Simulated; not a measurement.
## TiSi: a changed input and its effect

System: TiSi (8 atoms in the cell).
Method of the first run: DFT PBEsol, scalar-relativistic, plane waves, PAW, no spin polarisation.

The structure derives from an entry of the Crystallography Open Database. Text and figures count atoms from 1; the logs count them from 0 in places.

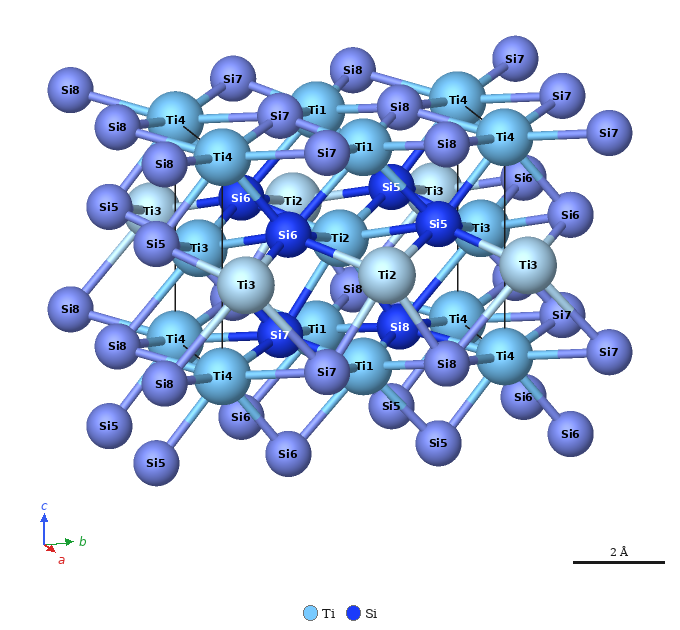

Fig. 1: The structure as given in the input (ball-and-stick view of the cell of the calculation, seen slightly off an axis; neighbours outside the cell are drawn fainter; atoms are numbered from 1 in the order of the input).

Input file, the first run:
```yaml
crystal:
  lattice:
    - [3.618, 0.0, 0.0]
    - [0.0, 6.492, 0.0]
    - [0.0, 0.0, 4.973]
  atoms:
    - { symbol: Ti, position: [0.0, 0.5, 0.0] }
    - { symbol: Ti, position: [0.5, 0.5, 0.5] }
    - { symbol: Ti, position: [0.5, 0.0, 0.5] }
    - { symbol: Ti, position: [0.0, 0.0, 0.0] }
    - { symbol: Si, position: [0.0, 0.766, 0.625] }
    - { symbol: Si, position: [0.0, 0.234, 0.625] }
    - { symbol: Si, position: [0.5, 0.288, 0.078] }
    - { symbol: Si, position: [0.5, 0.712, 0.078] }
basis:
  ecutwfc: 420
kpoints:
  mp_grid: { grid: [10, 6, 8] }
hamiltonian:
  xc: pbesol
scf:
  occupations: { method: gaussian, width: 0.1 }
output:
  forces: true
  stress: true
  eigenvalues: true
  populations: true
```

Command:
```bash
dft run input.yaml --threads 2 --pin off --max-ram 5120MiB --backend cpu --events-out ev --progress --plain --runs-dir out
```

Hardware: 2 threads of Intel Xeon (Granite Rapids), 32 GiB of memory available, shared host.

Output, shortened to warnings, some set-up lines, iterations and results (the first run):
```
Basis set: ecut = 420 eV, 2281 PW (Γ), exchange–correlation on 50×90×72 points (8 copies of the dense FFT grid, shifted against one another)
Symmetry: 4 space group operations
k-points: 120 of 480 (time reversal used)
Initial density: superposition of atomic densities (neutral atoms: chi_scale 0, normalization atom), corrected by the library's trained network
[...]
SCF iter   1: F=—  HF=-12383.181891 eV  |F-HF|=—  |Δ(HF+E_count)|=         —  Δρ=7.20e-3  dr2=6.15e-2  ethr=1.77e-3  ⟨swp⟩=5.5  Hψ=20027  notcnv=0
SCF iter   2: F=—  HF=-12383.172878 eV  |F-HF|=—  |Δ(HF+E_count)|=   9.01e-3  Δρ=3.43e-3  dr2=1.45e-2  ethr=9.61e-5  ⟨swp⟩=2.2  Hψ=7349  notcnv=0  defer=177
SCF iter   3: F=—  HF=-12383.170724 eV  |F-HF|=—  |Δ(HF+E_count)|=   2.15e-3  Δρ=9.34e-4  dr2=1.17e-3  ethr=2.26e-5  ⟨swp⟩=2.3  Hψ=6197  notcnv=0  defer=177
SCF iter   4: F=—  HF=-12383.170463 eV  |F-HF|=—  |Δ(HF+E_count)|=   2.61e-4  Δρ=1.59e-4  dr2=3.94e-5  ethr=1.83e-6  ⟨swp⟩=2.0  Hψ=6340  notcnv=0  defer=177
SCF iter   5: F=—  HF=-12383.170384 eV  |F-HF|=—  |Δ(HF+E_count)|=   7.86e-5  Δρ=4.11e-5  dr2=1.74e-6  ethr=6.15e-8  ⟨swp⟩=2.0  Hψ=6516  notcnv=0  defer=177
SCF iter   6: F=-12383.170384 eV  HF=-12383.170384 eV  |F-HF|=5.35e-8  |Δ(HF+E_count)|=   1.46e-7  Δρ=9.24e-6  dr2=9.65e-8  ethr=1.56e-10  ⟨swp⟩=7.8  Hψ=21848  notcnv=0
SCF 1 converged in 6 iterations: F = -12383.170384 eV  dr2 = 9.65e-8
SCF converged after 6 iterations
Free energy (F): -12383.170384 eV
Harris-Foulkes:  -12383.170384 eV  (|F-HF|=5.35e-8)
Internal energy: -12383.139221 eV  (E = F + TS)
E sigma→0 (E₀):  -12383.154802 eV
Entropy (-TS):   -0.031163 eV (-3.895 meV/atom)
Fermi energy:    12.759395 eV
--- Per-component energies (eV) ---
  E_band       = -525.755856
  E_kinetic    = 1277.694307
  E_local      = -3807.889170  (includes V_loc(G=0)·N_el)
  E_nonlocal   = 146.454187
  E_hartree    = 1621.857575
  E_xc         = -617.981413
  E_vxc        = -689.487948  (∫ρ·V_xc dr)
  E_paw        = -6088.606447  (= ΣΔE_a)
  E_vpaw       = -696.242456  (= ΣTr[D̂ρ^β])
  E_aug_tail   = 0.000511  (compensation charges beyond the density's cutoff)
  E_ewald      = -4915.352550
  E_core_change = 0.683780  (= ΣΔE_core)
  E_smearing   = -0.031163  (= −TS)
  E_closure    = -0.000000  (closes the sum)
  Σ components = -12383.170384   (vs F -12383.170384, Δ=0.00e0)
--- Forces (eV/Å), atoms counted from 1 ---
  atom   1  Ti     0.00000000     0.00000000    -0.40553283
  atom   2  Ti    -0.00000000    -0.00000000     1.79082660
  atom   3  Ti     0.00000000    -0.00000000    -0.72216931
  atom   4  Ti    -0.00000000     0.00000000     2.52748895
  atom   5  Si     0.00000000    -1.36245146    -1.21153612
  atom   6  Si    -0.00000000     1.36245146    -1.21153612
  atom   7  Si     0.00000000    -3.38920860    -0.38379864
  atom   8  Si    -0.00000000     3.38920860    -0.38379864
  max |Σ_I F_I| component: 5.61e-5 eV/Å
--- Stress (GPa, compression-positive) ---
       14.124591      -0.000000      -0.000000
       -0.000000      24.499203      -0.000000
       -0.000000      -0.000000       0.495393
  P = ⅓ Tr σ = 13.0397 GPa (130.397 kbar)
--- Löwdin populations: 8 sites ---
  site symbol       q [e]
     0     Ti     11.7478
     1     Ti     11.5336
     2     Ti     11.5638
     3     Ti     11.5816
     4     Si      4.2956
     5     Si      4.2956
     6     Si      4.2112
     7     Si      4.2112
  spilling = 0.008745 (of n_electrons = 64.000000)
```

The second run used a changed input.

The two runs side by side:

```csv
quantity,the first run,the second run
outcome,converged,converged
free energy per atom (eV),−1547.8963,−1547.8978
"energy per atom, smearing taken to zero (eV)",−1547.8944,−1547.8961
gap on the mesh (eV),0.00,0.00
pressure (GPa),13.04,13.00
largest force (eV/Å),3.411,3.335
SCF iterations,6,7
irreducible k-points,120,36
plane waves at Γ,2281,2281
wall time (shared host),15 s,3.6 s
```

Which change of the input explains these differences?

The change (lines with − go, lines with + come):
```diff
-  mp_grid: { grid: [10, 6, 8] }
+  mp_grid: { grid: [6, 4, 4] }
-  populations: true
```

The free energy of the second run is 1.5 meV per atom lower, which measures how much it depends on this numerical setting. The largest force goes from 3.411 to 3.335 eV/Å. The SCF takes 7 iterations against 6. The irreducible k-points go from 120 to 36. On the same kind of shared host the second run took about 0.24 times as long.

Output, shortened to warnings, some set-up lines, iterations and results (the second run):
```
Basis set: ecut = 420 eV, 2281 PW (Γ), exchange–correlation on 50×90×72 points (8 copies of the dense FFT grid, shifted against one another)
Symmetry: 4 space group operations
k-points: 36 of 96 (time reversal used)
Initial density: superposition of atomic densities (neutral atoms: chi_scale 0, normalization atom), corrected by the library's trained network
[...]
SCF iter   1: F=—  HF=-12383.193702 eV  |F-HF|=—  |Δ(HF+E_count)|=         —  Δρ=7.34e-3  dr2=5.99e-2  ethr=1.77e-3  ⟨swp⟩=5.5  Hψ=5962  notcnv=0
SCF iter   2: F=—  HF=-12383.184750 eV  |F-HF|=—  |Δ(HF+E_count)|=   8.95e-3  Δρ=3.54e-3  dr2=1.47e-2  ethr=9.36e-5  ⟨swp⟩=2.1  Hψ=2154  notcnv=0  defer=56
SCF iter   3: F=—  HF=-12383.182557 eV  |F-HF|=—  |Δ(HF+E_count)|=   2.19e-3  Δρ=9.37e-4  dr2=1.15e-3  ethr=2.29e-5  ⟨swp⟩=2.4  Hψ=1804  notcnv=0  defer=56
SCF iter   4: F=—  HF=-12383.182301 eV  |F-HF|=—  |Δ(HF+E_count)|=   2.55e-4  Δρ=1.61e-4  dr2=3.99e-5  ethr=1.79e-6  ⟨swp⟩=2.0  Hψ=1917  notcnv=0  defer=56
SCF iter   5: F=—  HF=-12383.182220 eV  |F-HF|=—  |Δ(HF+E_count)|=   8.12e-5  Δρ=3.99e-5  dr2=1.63e-6  ethr=6.24e-8  ⟨swp⟩=2.0  Hψ=1952  notcnv=0  defer=56
SCF iter   6: F=—  HF=-12383.182220 eV  |F-HF|=—  |Δ(HF+E_count)|=   1.61e-7  Δρ=9.39e-6  dr2=1.01e-7  ethr=2.55e-9  ⟨swp⟩=2.8  Hψ=2589  notcnv=0  defer=56
SCF iter   7: F=-12383.182220 eV  HF=-12383.182220 eV  |F-HF|=2.47e-9  |Δ(HF+E_count)|=   1.45e-8  Δρ=1.86e-6  dr2=4.38e-9  ethr=1.56e-10  ⟨swp⟩=8.9  Hψ=5110  notcnv=0
SCF 1 converged in 7 iterations: F = -12383.182220 eV  dr2 = 4.38e-9
SCF converged after 7 iterations
Free energy (F): -12383.182220 eV
Harris-Foulkes:  -12383.182220 eV  (|F-HF|=2.47e-9)
Internal energy: -12383.154874 eV  (E = F + TS)
E sigma→0 (E₀):  -12383.168547 eV
Entropy (-TS):   -0.027347 eV (-3.418 meV/atom)
Fermi energy:    12.741810 eV
--- Per-component energies (eV) ---
  E_band       = -525.991945
  E_kinetic    = 1277.553895
  E_local      = -3807.424778  (includes V_loc(G=0)·N_el)
  E_nonlocal   = 146.287736
  E_hartree    = 1621.599764
  E_xc         = -617.963213
  E_vxc        = -689.466073  (∫ρ·V_xc dr)
  E_paw        = -6088.540019  (= ΣΔE_a)
  E_vpaw       = -696.141188  (= ΣTr[D̂ρ^β])
  E_aug_tail   = 0.000511  (compensation charges beyond the density's cutoff)
  E_ewald      = -4915.352550
  E_core_change = 0.683780  (= ΣΔE_core)
  E_smearing   = -0.027347  (= −TS)
  E_closure    = -0.000000  (closes the sum)
  Σ components = -12383.182220   (vs F -12383.182220, Δ=0.00e0)
--- Forces (eV/Å), atoms counted from 1 ---
  atom   1  Ti     0.00000000     0.00000000    -0.48270018
  atom   2  Ti    -0.00000000    -0.00000000     1.85429576
  atom   3  Ti     0.00000000    -0.00000000    -0.66574164
  atom   4  Ti    -0.00000000     0.00000000     2.55487544
  atom   5  Si     0.00000000    -1.34342587    -1.24780271
  atom   6  Si    -0.00000000     1.34342587    -1.24780271
  atom   7  Si     0.00000000    -3.31255301    -0.38256685
  atom   8  Si    -0.00000000     3.31255301    -0.38256685
  max |Σ_I F_I| component: 9.74e-6 eV/Å
--- Stress (GPa, compression-positive) ---
       14.215571      -0.000000      -0.000000
       -0.000000      24.136026      -0.000000
       -0.000000      -0.000000       0.641124
  P = ⅓ Tr σ = 12.9976 GPa (129.976 kbar)
```
